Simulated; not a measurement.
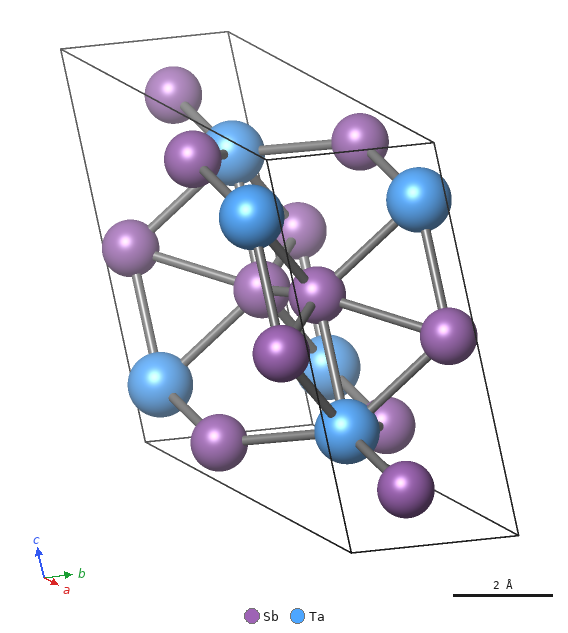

Structure drawing (ball-and-stick), viewed slightly off an axis. One conventional unit cell is framed, with atoms on its boundary repeated.

TaSb2, space group C2/m (No. 12), a = 10.350 Å, b = 3.693 Å, c = 8.384 Å, α = 90.00°, β = 120.51°, γ = 90.00°. The initial geometry was a structure listed in the Materials Project. Earlier steps of the study, as a rule a relaxation of our own, may have changed the cell and positions, so they can lie some per cent off the listed ones. It went into a calculation with the program.

This one geometry was computed with an electronic-structure code (DFT, plane waves, PAW) at five levels of theory: r2SCAN, LDA, PBE with spin-orbit coupling, PBE and PBEsol.

Q: Which level gives the highest pressure at this volume, and what does that say about its equilibrium volume?

A: Highest: PBE with spin-orbit coupling (0.0 GPa) and PBE (0.0 GPa), which points to the largest equilibrium volume. Lowest, with the smallest volume: LDA (-6.6 GPa). Levels within 0.5 GPa of each other can't be told apart.

Q: How does the band gap change with the level of theory?

A: All levels give a metal.

Q: Collect the results in a table.

A:
| level | cutoff (eV) | k-mesh of the run's cell | gap (eV) | pressure (GPa) |
| --- | --- | --- | --- | --- |
| r2SCAN | 500 | 8×8×4 | metal | -1.6 |
| LDA | 420 | 8×8×4 | metal | -6.6 |
| PBE with spin-orbit coupling | 420 | 8×8×4 | metal | 0.0 |
| PBE | 420 | 8×8×4 | metal | 0.0 |
| PBEsol | 420 | 8×8×4 | metal | -4.3 |

Gaps are taken on the k-mesh or band path of each run.

Wall time of the runs with 6 atoms in the input: PBEsol single point, 7.3 s; LDA single point, 7.3 s; r2SCAN single point, 20 s; PBE single point, 48 s; PBE single point with spin-orbit coupling, 93 s. They ran on 4 threads of Arm Neoverse V2. Launch command: `dft run input.yaml --threads 4 --pin off --max-ram 7168MiB --backend cpu --events-out ev --progress --plain --runs-dir out`. The times give a sense of scale, and aren't a controlled comparison. The hosts were shared with other jobs. The program was a development build.
